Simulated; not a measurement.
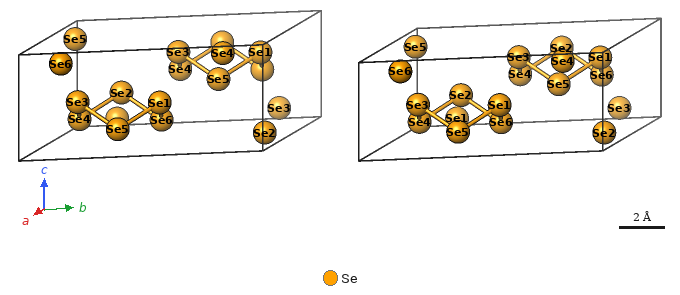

Two geometries of crystalline Se (set up in R-3), drawn at one scale. One is the start of a relaxation, the other its converged end. The picture is a ball-and-stick view of the conventional cell (3 times the calculation's cell), seen slightly off an axis. Lengths and directions refer to the drawn axes.

These are results of DFT, r2SCAN, plane waves (500 eV) with PAW, scalar-relativistic, not measurements. Set-up: plane-wave cutoff 500 eV; k-point mesh 4 × 4 × 4; occupations fermi dirac; smearing width 0.05 eV; no spin polarisation; cell and atoms relaxed; force threshold 0.01 eV/Å; at most 60 steps.

Q: Which geometry has the lower energy?

A: The left one is the relaxed one. Phase: rhombohedral Se6. Over 5 accepted moves (7 points after the start) the energy falls by 6.6 meV per atom. The largest force component goes from 0.1 to 0.0013 eV/Å. The pressure goes from 1.18 to 0.00 GPa. The line search rejected the trial step at point 3 of the run, counted from 0. At 1 point the geometry stayed and the basis and grid were re-selected for the new cell (energy shift of 0.1 meV per atom at most each time). The largest moves relative to the cell, 0.048 Å, are those of Se1, Se2, Se3, Se4, Se5 and Se6. Se6 goes roughly along [1 1 3]. The drawn cell changes as follows: a = b 11.362 → 11.368 Å (0.0 %), c 4.429 → 4.777 Å (+7.9 %); the volume changes by +8.0 %. Some distances before and after: Se1–Se5 2.356 → 2.366 Å. The space group stays R-3 (No. 148). The run took 3.4 min on 1 thread of Intel(R) Xeon(R) Platinum 8259CL CPU @ 2.50GHz (Skylake/Cascade Lake), with other jobs on the host, peak memory 1.2 GiB.
